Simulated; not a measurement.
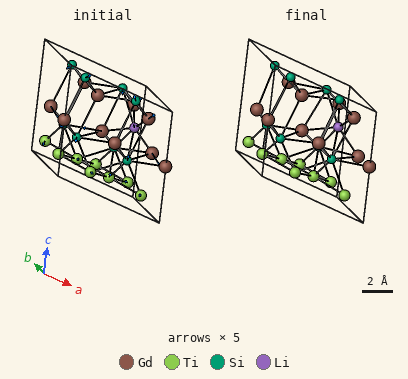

The structure of a defect cell of composition LiGd₈Ti₈Si₈ before (left) and after (right) a relaxation, at one scale. The blue arrows give the displacements, 5 times their true length.

The picture is a ball-and-stick view of the cell of the calculation (origin shifted), seen slightly off an axis.

Atoms near the defect were shaken at random by about 0.05 Å in each direction, so part of the fall in energy undoes that.

Theory: DFT r2SCAN, scalar-relativistic, plane waves, PAW.

The input:
```yaml
crystal:
  lattice:
    - [0.0, 8.0465489258, 0.0]
    - [-8.0465489258, 0.0, 0.0]
    - [4.0232744629, -4.0232744629, 7.7881667463]
  atoms:
    - { symbol: Gd, position: [0.823737102, 0.573737102, 0.647474204], spin: 7.97 }
    - { symbol: Gd, position: [0.3091933162, 0.5766283039, 0.6471916369], spin: 7.97 }
    - { symbol: Gd, position: [0.823737102, 0.073737102, 0.647474204], spin: 7.97 }
    - { symbol: Gd, position: [0.3242049001, 0.0690400618, 0.6488209826], spin: 7.97 }
    - { symbol: Gd, position: [0.426262898, 0.676262898, 0.352525796], spin: 7.97 }
    - { symbol: Gd, position: [0.926262898, 0.676262898, 0.352525796], spin: 7.97 }
    - { symbol: Gd, position: [0.4270783491, 0.1843560195, 0.3547598578], spin: 7.97 }
    - { symbol: Gd, position: [0.9271386035, 0.1600567788, 0.3473819427], spin: 7.97 }
    - { symbol: Ti, position: [0.0, 0.0, 0.0], spin: -0.87 }
    - { symbol: Ti, position: [0.5, 0.0, 0.0], spin: -0.87 }
    - { symbol: Ti, position: [0.0, 0.5, 0.0], spin: -0.87 }
    - { symbol: Ti, position: [0.5, 0.5, 0.0], spin: -0.87 }
    - { symbol: Ti, position: [0.75, 0.75, 0.0], spin: -0.87 }
    - { symbol: Ti, position: [0.25, 0.75, 0.0], spin: -0.87 }
    - { symbol: Ti, position: [0.75, 0.25, 0.0], spin: -0.87 }
    - { symbol: Ti, position: [0.25, 0.25, 0.0], spin: -0.87 }
    - { symbol: Si, position: [0.1151847524, 0.3651847524, 0.2303695049] }
    - { symbol: Si, position: [0.6151847524, 0.3651847524, 0.2303695049] }
    - { symbol: Si, position: [0.1151847524, 0.8651847524, 0.2303695049] }
    - { symbol: Si, position: [0.6151847524, 0.8651847524, 0.2303695049] }
    - { symbol: Si, position: [0.6348152476, 0.8848152476, 0.7696304951] }
    - { symbol: Si, position: [0.1348152476, 0.8848152476, 0.7696304951] }
    - { symbol: Si, position: [0.6348152476, 0.3848152476, 0.7696304951] }
    - { symbol: Si, position: [0.1348152476, 0.3848152476, 0.7696304951] }
    - { symbol: Li, position: [0.2508443791, 0.2442976154, 0.4944087779] }
basis:
  ecutwfc: 500
  xc_grid: 3
kpoints:
  mp_grid: { grid: [3, 3, 3], shift: [0.0, 0.0, 0.0] }
hamiltonian:
  xc: r2scan
scf:
  occupations: { method: gaussian, width: 0.05 }
  lower_state_search: "off"
output:
  forces: true
  stress: false
  eigenvalues: true
  populations: true
  write_density: true
  write_potential: true
  elf: true
  volumetric_format: npy
magnetization:
  spin_polarized: true
relax:
  adjacent_minimum: "off"
  f_tol: 0.03
  max_steps: 40
```

Run as
```bash
dft run input.yaml --threads 8 --pin off --max-ram 14336MiB --backend cpu --events-out ev --progress --plain --runs-dir out
```

Q: What changed between the two?

A: The energy falls by 1.341 eV per cell of the calculation in 3 accepted moves (4 points after the start). Largest force component: 2.4 eV/Å at the start, 0.027 eV/Å at the end. 1 step only repeated the SCF at the same geometry. The largest move is that of Gd8, 0.29 Å roughly along [−3 1 −1]. By element the largest moves are Gd 0.29 Å, Si 0.11 Å, Ti 0.09 Å, Li 0.05 Å. The cell stays as it was. Near-neighbour distances that change, for instance: Gd7–Gd8 4.057 → 3.576 Å, Gd2–Gd4 3.957 → 3.578 Å, Gd7–Li25 2.260 → 2.572 Å, Gd8–Li25 2.318 → 2.571 Å. Bond angles that change, for instance: Si19–Gd8–Si24 110.0° → 100.2°, Si22–Gd2–Li25 142.6° → 133.8°, Si18–Gd8–Si20 83.9° → 92.3°. The run took 15 min on 8 threads of Arm Neoverse V2 (shared host), peak memory 7.8 GiB.

Limits of the set-up: the periodic images lie only 8.0 Å apart, so the values are limited by the cell's size.
